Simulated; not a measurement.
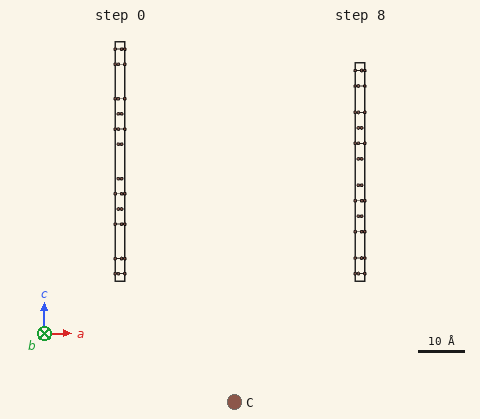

The structure of crystalline C (set up in R-3m) before (left) and after (right) a relaxation, at one scale.

The picture is a ball-and-stick view of the conventional cell (3 times the calculation's cell), seen along the b axis. Lengths and directions refer to the drawn axes.

These are results of DFT PBE+D3(BJ), scalar-relativistic, plane waves, PAW, not measurements. Set-up: plane-wave cutoff 420 eV; k-point mesh 18 × 18 × 18; occupations gaussian; smearing width 0.1 eV; no spin polarisation; cell and atoms relaxed; force threshold 0.005 eV/Å; at most 80 steps.

Summarise the run.

The run was cut off at its time limit before the program reported convergence, but its last step already meets the force threshold: the largest component is 0.0036 eV/Å against 0.005 eV/Å. The pressure is within 0.01 GPa of its target. The largest moves relative to the cell, 0.56 Å, are those of C atoms. The volume changes by −8.8 %, with a = b 2.465 → 2.466 Å (0.0 %), c 52.931 → 48.244 Å (−8.9 %). The space group stays R-3m (No. 166). Over 7 accepted moves (8 points after the start) the energy falls by 27.7 meV per cell of the calculation. The largest force component goes from 0.019 to 0.0036 eV/Å. The pressure goes from −0.04 to 0.00 GPa. The line search rejected the trial step at point 1 of the run, counted from 0.
